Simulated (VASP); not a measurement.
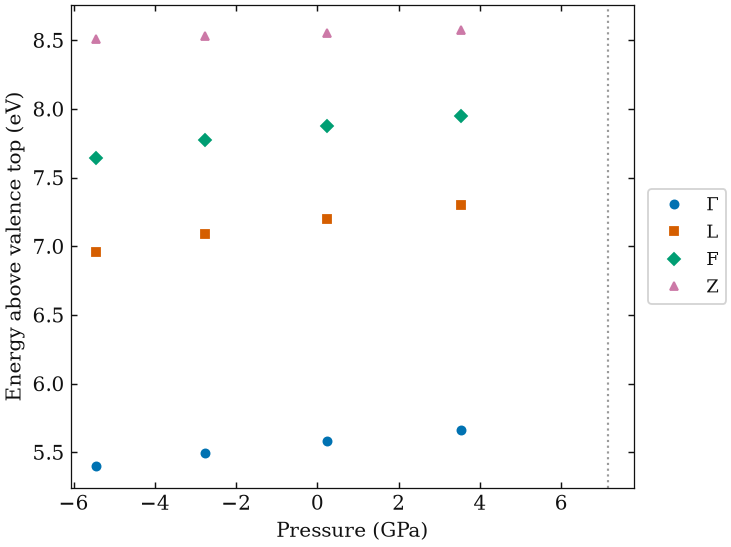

Lowest conduction level at each named k point, counted from the valence-band top at Γ. In reduced coordinates of the cell that was run, L is (0.5, 0, 0), F is (0.5, −0.5, 0) and Z is (0.5, −0.5, 0.5). One run is left out (dotted line).

System: SiO₂, space group R32, 9 atoms in the primitive cell. The cell is scaled at fixed shape and fractional positions. At 15.75 Å³/atom, a = 7.916 Å, c = 7.838 Å (hexagonal axes). Computed with VASP 6.6.1: LDA, VASP PAW LDA potentials, release 64 (Si, O), no spin polarisation, no spin-orbit coupling, 4×4×4 k mesh, 520 eV cutoff, Gaussian smearing of 0.02 eV.

| pressure | Γ (eV) | L (eV) | F (eV) | Z (eV) | volume (Å³/atom) |
| --- | --- | --- | --- | --- | --- |
| −5.4 GPa | 5.40 | 6.96 | 7.64 | 8.51 | 16.38 |
| −2.8 GPa | 5.50 | 7.09 | 7.78 | 8.53 | 16.07 |
| 0.2 GPa | 5.58 | 7.20 | 7.88 | 8.56 | 15.75 |
| 3.5 GPa | 5.66 | 7.30 | 7.95 | 8.58 | 15.44 |

**Estimate the values at 7.2 GPa.**

Fits through the other points give 5.78 eV at Γ (a straight line), 7.38 eV at L (a parabola), 7.97 eV at F (a parabola) and 8.61 eV at Z (a straight line). The run itself gives 5.74, 7.39, 8.01 and 8.60 eV, within 0.04 eV of the estimates.

LDA, GGA and most meta-GGA functionals understate gaps. The usual form of SiO2 is α-quartz.

Run times: 5 timed runs behind this (LDA equation of state; inputs of 9 atoms) needed 17 to 23 s of wall time each (median 18 s), on 4 MPI ranks of Intel Xeon Platinum 8488C (Sapphire Rapids). Launch command: `mpirun -np 4 vasp_std > vasp.out`. The hosts were shared with other jobs.
